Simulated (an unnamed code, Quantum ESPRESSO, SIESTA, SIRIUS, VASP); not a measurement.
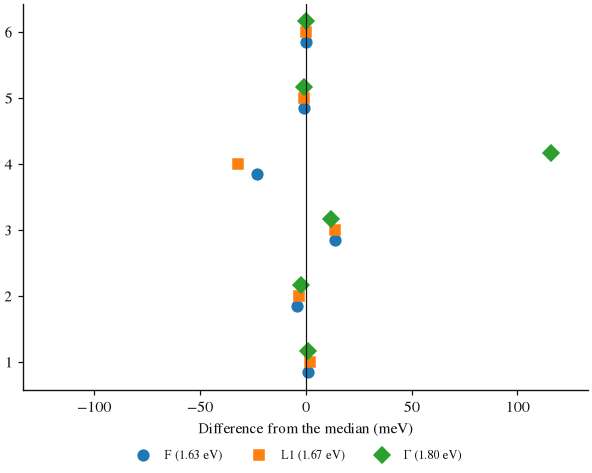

Lowest conduction level at each named k point, counted from the valence-band top at Z, for MoS₂, space group P1 (No. 1), 3 atoms in the cell, atoms moved at random, drawn with an rms of 0.05 Å; a = 6.41 Å, b = 6.41 Å, c = 6.41 Å, α = 28.52°, β = 28.52°, γ = 28.52°. Six runs by five programs used PBEsol (no spin polarisation, no spin-orbit coupling) on the same cell and 10×10×10 k mesh. The plot shows each result less the median of the plane-wave and all-electron runs, which the legend gives. In reduced coordinates of the cell that was run, F is (0.5, 0.5, 0), L1 is (0, 0, −0.5) and Z is (0.5, 0.5, 0.5). The smallest gap over all k points computed is less than these values: 0.85 eV in the unnamed code, from the valence top at Z to the conduction bottom at (0.2, −0.2, 0) in reduced coordinates.

The programs are the unnamed code, unnamed-code LAPW, Quantum ESPRESSO, SIESTA, SIRIUS LAPW and VASP. Which number lies farthest out, and which program is it likely to be?

Answer. Number 4, off by +116 meV at Γ; it is SIESTA (local basis). The numbers: 1 unnamed-code LAPW; 2 the unnamed code; 3 VASP; 4 SIESTA; 5 Quantum ESPRESSO; 6 SIRIUS LAPW.

The plane-wave and all-electron programs (unnamed code, Quantum ESPRESSO, SIRIUS LAPW, unnamed-code LAPW and VASP) agree within 19 meV at these points. SIESTA departs by up to +116 meV (at Γ).

```csv
program,kind,valence electrons,F (eV),L1 (eV),Γ (eV)
unnamed-code LAPW,all-electron,–,1.626,1.670,1.800
unnamed code,plane waves,26,1.621,1.665,1.797
VASP,plane waves,26,1.639,1.682,1.811
SIESTA,local basis,26,1.602,1.636,1.915
Quantum ESPRESSO,plane waves,26,1.624,1.667,1.798
SIRIUS LAPW,all-electron,–,1.625,1.668,1.799
```

Settings. all-electron LAPW, Fermi-Dirac smearing of 0.05 eV (unnamed code). Unnamed-code PAW, 420 eV cutoff, Fermi-Dirac smearing of 0.05 eV (unnamed code). VASP PAW PBE potentials, release 64 (Mo_sv, S), 520 eV cutoff, Fermi-Dirac smearing of 0.05 eV (VASP). PseudoDojo 0.4 standard (PBEsol files), Fermi-Dirac smearing of 0.05 eV (SIESTA 5.4.2). GBRV 1.5 PBEsol, 612 eV cutoff, Fermi-Dirac smearing of 0.05 eV (Quantum ESPRESSO 7.5). all-electron FP-LAPW, Fermi-Dirac smearing of 0.05 eV (SIRIUS 7.12.0).

Spin-orbit coupling is left out, which matters for Mo. LDA, GGA and most meta-GGA functionals understate gaps. The unnamed code and VASP: the PAW data sets were made with another functional. SIESTA: the basis of atomic orbitals isn't converged, which shifts gaps and empty levels.

Wall-clock times with 3 atoms in the input: PBEsol single point in the unnamed code (2 runs), 32 s to 3.1 min each on 1 to 2 threads. Each time covers all that its run computed. The hosts were shared, so the times are rough. The unnamed code was a development build.
